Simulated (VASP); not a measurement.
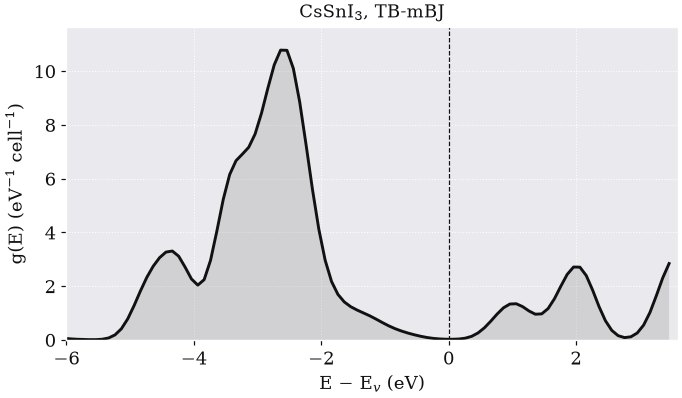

Density of states. Energies are counted from the top of the valence band. The DOS curve is built from the levels of the k mesh with Gaussians 0.55 eV wide, which also blur the band edges; ripples of that width can come from the mesh.

Calculation on cubic perovskite-type CsSnI3, space group Pm-3m (No. 221), 5 atoms in the cell; cubic a = 6.206 Å.

Method: TB-mBJ, VASP PAW PBE potentials, release 64 (Cs_sv, I, Sn_d), no spin polarisation, no spin-orbit coupling, 6×6×6 k mesh, 520 eV cutoff (VASP 6.6.1).

Question: Metal or insulator, going by the density of states?

Answer: There is a gap; over the k points computed it is 0.63 eV (direct to within 0.02 eV).

Question: Where is the tallest peak of the filled states in the window?

Answer: Within the window shown, the tallest peak of the filled states lies 2.6 eV under the valence-band top, at about 11 states per eV and cell.

The PAW data sets were made with another functional. The cell was measured hot, at 500 K. Spin-orbit coupling is left out, which matters for I and Sn. This is a model potential built to give gaps, with no total energy. CsSnI3 is cubic only at high temperature; at room temperature it is distorted.

The TB-mBJ band structure behind this (5 atoms in its input) took 5.1 min of wall time on 2 MPI ranks of Intel Xeon 6975P-C (Granite Rapids). Launch command: `mpirun -np 2 vasp_std > vasp.out`. The host was shared with other jobs.
